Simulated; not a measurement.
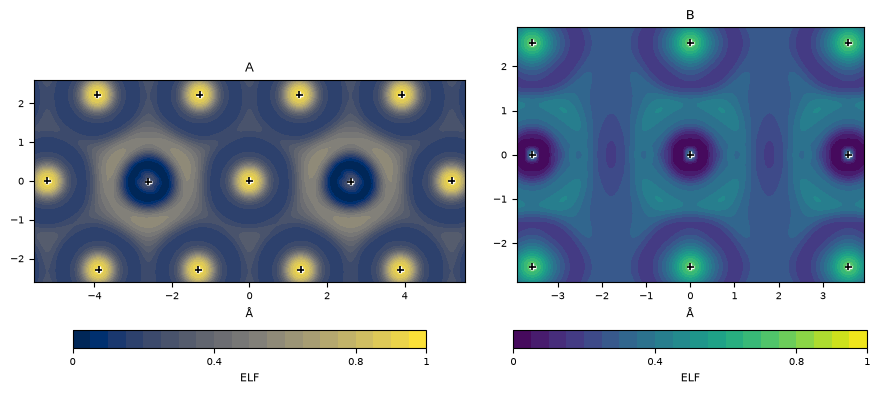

The electron localisation function of 2 systems, each on a plane through atoms (crosses mark nuclei in the plane).

Level of theory: DFT PBE, scalar-relativistic, plane waves, PAW.

System 1: Ni₃Ge, the (110) plane of the conventional cell. Space group Pm-3m; a structure from a database of computed crystals, not necessarily the ambient phase; computed without spin polarisation.

```cif
data_structure
_symmetry_space_group_name_H-M 'P 1'
_symmetry_Int_Tables_number 1
_cell_length_a 3.5779
_cell_length_b 3.5779
_cell_length_c 3.5779
_cell_angle_alpha 90.000
_cell_angle_beta 90.000
_cell_angle_gamma 90.000
_cell_volume 45.80
loop_
_atom_site_label
_atom_site_type_symbol
_atom_site_fract_x
_atom_site_fract_y
_atom_site_fract_z
_atom_site_occupancy
Ni1 Ni 0.50000 0.00000 0.50000 1
Ni2 Ni 0.00000 0.50000 0.50000 1
Ni3 Ni 0.50000 0.50000 0.00000 1
Ge1 Ge 0.00000 0.00000 0.00000 1
```

System 2: AlCu₃ (interface cell), the (001) plane of the calculation cell. Computed without spin polarisation.

Match each panel to its system.

Answer. Panel A is system 2, AlCu₃: the plane holds Cu and Al. Cu–Cu (2.57 Å): the ELF is about 0.25 at the midpoint; no localised pair shows between them. Panel B is system 1, Ni₃Ge: the plane holds Ni and Ge. Ni–Ge (2.53 Å): the ELF is about 0.35 at the midpoint.

Time and hardware: of two timed runs behind this (PBE cell relaxation; inputs of 4 to 24 atoms), the shorter took 36 s of wall time and the longer 48 s, on 1 to 4 threads of Arm Neoverse V1 or Intel Xeon Gold 6455B (Sapphire Rapids). The hosts were shared, so the times are rough. The program was a development build.
